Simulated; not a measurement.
```
Si N
1.0
     7.79100    0.00000    0.00000
    -3.89550    6.74720    0.00000
     0.00000    0.00000    5.64920
Si N
12 16
Direct
  0.08241 0.51202 0.68205
  0.48798 0.57040 0.68205
  0.42960 0.91759 0.68205
  0.51202 0.08241 0.18205
  0.57040 0.48798 0.18205
  0.91759 0.42960 0.18205
  0.25351 0.16746 0.47431
  0.83254 0.08604 0.47431
  0.91396 0.74649 0.47431
  0.16746 0.25351 0.97431
  0.08604 0.83254 0.97431
  0.74649 0.91396 0.97431
  0.00000 0.00000 0.47505
  0.00000 0.00000 0.97505
  0.33333 0.66667 0.62525
  0.66667 0.33333 0.12525
  0.65562 0.61006 0.45482
  0.38994 0.04556 0.45482
  0.95444 0.34438 0.45482
  0.61006 0.65562 0.95482
  0.04556 0.38994 0.95482
  0.34438 0.95444 0.95482
  0.31517 0.31872 0.72075
  0.68128 0.99645 0.72075
  0.00355 0.68483 0.72075
  0.31872 0.31517 0.22075
  0.99645 0.68128 0.22075
  0.68483 0.00355 0.22075
```

Space group P31c.

All numbers below come from DFT, PBE, plane-wave PAW, default files, scalar-relativistic.

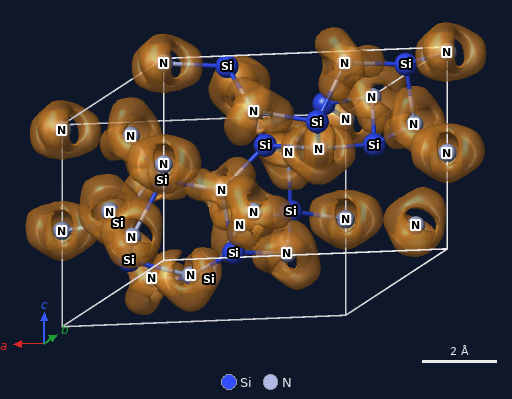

Si$_{3}$N$_{4}$. Isosurface of the electron localisation function at 0.8 (orange), seen at an oblique angle. Only the valence region is drawn (cores and ρ < 0.01 e/Å³ removed). Sticks mark near contacts.

Core electrons are frozen (PAW), and the valence fields are smoothed inside the atomic spheres.

**Identify the bonds, lone pairs and shells in this picture.**

The surface consists of 16 regions on N in which the atom's valence shell and bonds are merged, counted in one cell of 28 atoms. Regions shared between cells count once. Profiles from the grid: Si–N (1.73 Å): the ELF peaks at about 0.90 between the atoms (a shared but strongly polarised pair).

Run time: the run behind this (28 atoms in its input) needed 1.8 min on one thread (processor not recorded). Command: `dft run input.yaml --threads 1 --pin off --max-ram 2560MiB --backend cpu --events-out ev --progress --plain --runs-dir out`. The program was a development build.
